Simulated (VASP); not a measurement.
System: zincblende AlP, space group F-43m (No. 216), 2 atoms in the primitive cell.

```xyz
2
Lattice="0.0000 2.7255 2.7255 2.7255 0.0000 2.7255 2.7255 2.7255 0.0000" Properties=species:S:1:pos:R:3 pbc="T T T"
P     4.0882    4.0882    4.0882
Al    0.0000    0.0000    0.0000
```

Level of theory: PBE0, VASP PAW PBE potentials, release 64 (P, Al), no spin polarisation, no spin-orbit coupling, 6×6×6 k mesh, 520 eV cutoff, Gaussian smearing of 0.02 eV; code VASP.

Predict the main features of the band structure. The path is Γ–X–W–K–Γ–L–U–W–L–K|U–X.

The bands leave a gap. The gap along this path is 2.94 eV and indirect, from the valence-band top at Γ to the conduction-band bottom at X; the smallest direct gap is 4.96 eV, at Γ. Three bands meet at the valence-band top at Γ: it is triply degenerate (spin aside). The top valence band spans 3.1 eV and the lowest conduction band 3.1 eV. The direct gaps are 9.01 eV at W, 5.82 eV at U and 5.30 eV at X.

The PAW data sets were made with another functional. The k mesh is thin for exact exchange.

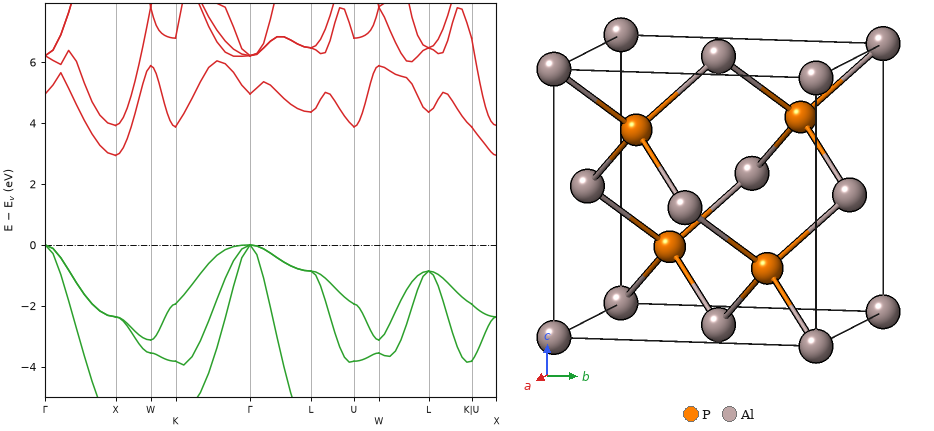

Band structure, beside the structure. Energies are counted from the top of the valence band.

The PBE0 band structure behind this (2 atoms in its input) took 3.4 min of wall time on 4 MPI ranks of Intel Xeon Platinum 8488C (Sapphire Rapids). Command: `mpirun -np 4 vasp_std > vasp.out`. The host was shared, so the time is rough.
